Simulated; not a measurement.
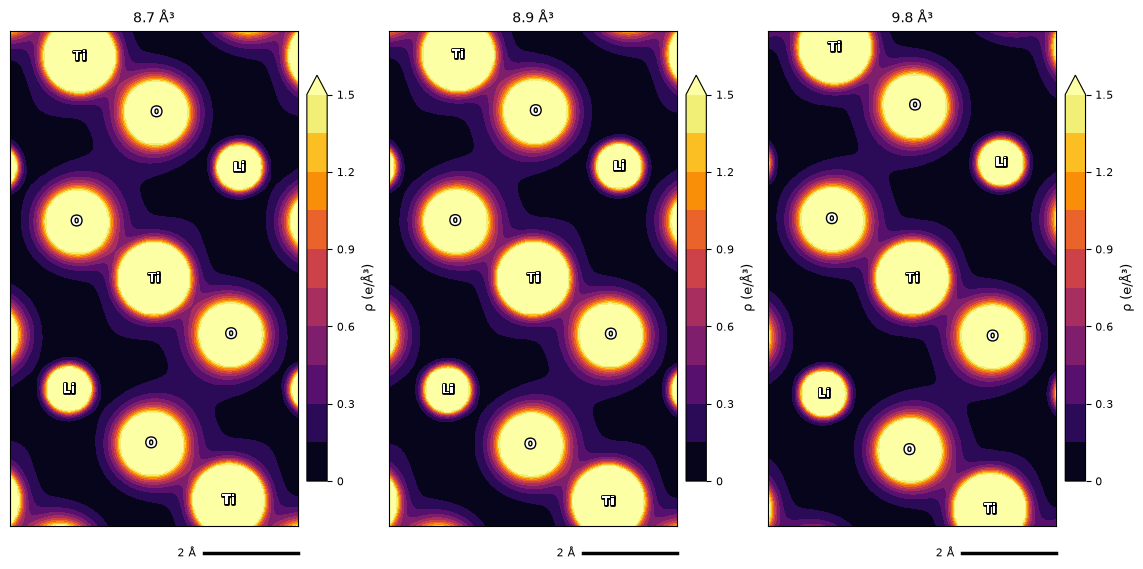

LiTiO₂. The valence charge density (pseudo) of cells scaled evenly to different volumes (given per atom above each panel), on the (101̄) plane of each (indices in the axes of the cell below), at one length scale and on one colour scale.

A structure from a database of computed crystals, not necessarily the ambient phase.

Method: Kohn-Sham DFT of a periodic cell, PBE, built-in PAW.

The density is the valence pseudo-density of a PAW calculation; it isn't the true density close to the nuclei.

The largest cell:

```
CELL_PARAMETERS angstrom
2.97363 0.00000 0.00000
-1.48682 0.85841 5.11008
1.48682 -2.57524 0.00000
ATOMIC_POSITIONS crystal
Ti 0.00000 0.00000 0.00000
O 0.74599 0.23797 0.74599
O 0.25401 0.76203 0.25401
Li 0.50000 0.50000 0.50000
```

| volume (Å³/atom) | Ti–O contact in the plane (Å) | ρ at its midpoint (e/Å³) | pressure (GPa) | 
| --- | --- | --- | --- |
| 8.68 | 2.021 | 0.589 | 11.5 | 
| 8.86 | 2.036 | 0.570 | 6.9 | 
| 9.23 | 2.063 | ? | ? | 
| 9.78 | 2.104 | 0.491 | −10.2 | 

> Estimate the missing row, and compare with the calculation.

Over the known rows ln ρ falls by 2.19 per Å of Ti–O distance (a least-squares line), which gives 0.537 e/Å³ at 2.063 Å; the calculation gives 0.536 e/Å³. For the pressure, a straight line in volume between the neighbouring rows gives 0.0 GPa; the calculation gives −1.1, lower because pressure rises ever faster on compression.

Cost: 4 timed runs behind this (PBE single point; inputs of 4 atoms) took 3 to 3.9 s of wall time each, on 2 threads of Intel Xeon at 2.7 GHz. Launch command: `dft run input.yaml --threads 2 --pin off --max-ram 5120MiB --backend cpu --events-out ev --progress --plain --runs-dir out`. The hosts were shared with other jobs. The program was a development build.
